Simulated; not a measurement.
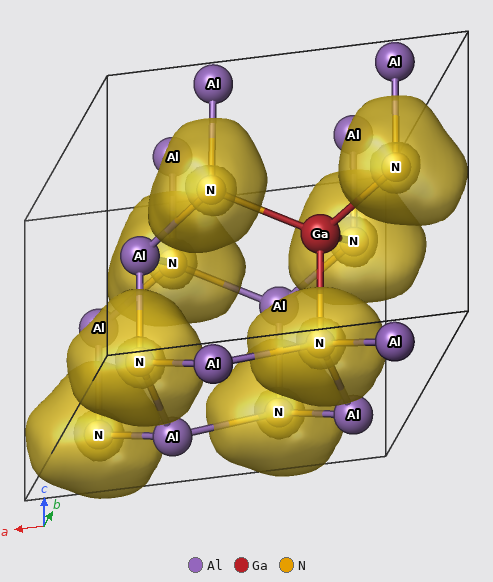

*Al$_{7}$GaN$_{8}$. Isosurface of the electron localisation function at 0.65 (yellow), seen at an oblique angle. Core shells and regions of very low density are left out. Sticks mark near contacts.*

Space group P3m1; a cell that goes back to a database of computed crystals (as listed there, or changed since), not necessarily the ambient phase.

Theory: DFT PBE, scalar-relativistic, plane waves, PAW.

Core electrons are frozen (PAW), and the valence fields are smoothed inside the atomic spheres.

```
CELL_PARAMETERS angstrom
-6.28016 0.00000 0.00000
3.14008 5.43877 0.00000
0.00000 0.00000 -5.05128
ATOMIC_POSITIONS crystal
Al 0.33381 0.16691 0.50278
Al 0.83309 0.16691 0.50278
Ga 0.33333 0.66667 0.50172
Al 0.83309 0.66619 0.50278
Al 0.66667 0.33333 0.00340
Al 0.16575 0.33150 0.00290
Al 0.66850 0.83425 0.00290
Al 0.16575 0.83425 0.00290
N 0.33379 0.16690 0.12340
N 0.83310 0.16690 0.12340
N 0.33333 0.66667 0.11041
N 0.83310 0.66621 0.12340
N 0.66667 0.33333 0.62266
N 0.16266 0.32533 0.62486
N 0.67467 0.83734 0.62486
N 0.16266 0.83734 0.62486
```

Question: What do the ELF domains correspond to?

Answer: The ELF exceeds this value in eight regions on N in which the atom's valence shell and bonds are merged, counted in one cell of 16 atoms. Any copies at cell faces, edges or corners count once. Along the contacts the grid gives the following. Al–N (1.90 Å): the ELF peaks at about 0.90 between the atoms; a shared but strongly polarised pair. Ga–N (1.96 Å): the ELF peaks at about 0.85 in the valence shell of N, 0.7 Å from its nucleus, and is about 0.45 at the midpoint.

The PBE cell relaxation behind this (16 atoms in its input) took 2.5 min (wall time) on 2 threads of Arm Neoverse V1, with a peak memory of 0.52 GiB. Command: `dft run input.yaml --threads 2 --pin off --max-ram 5120MiB --backend cpu --events-out ev --progress --plain --runs-dir out`. The host was shared, and the program was a development build.
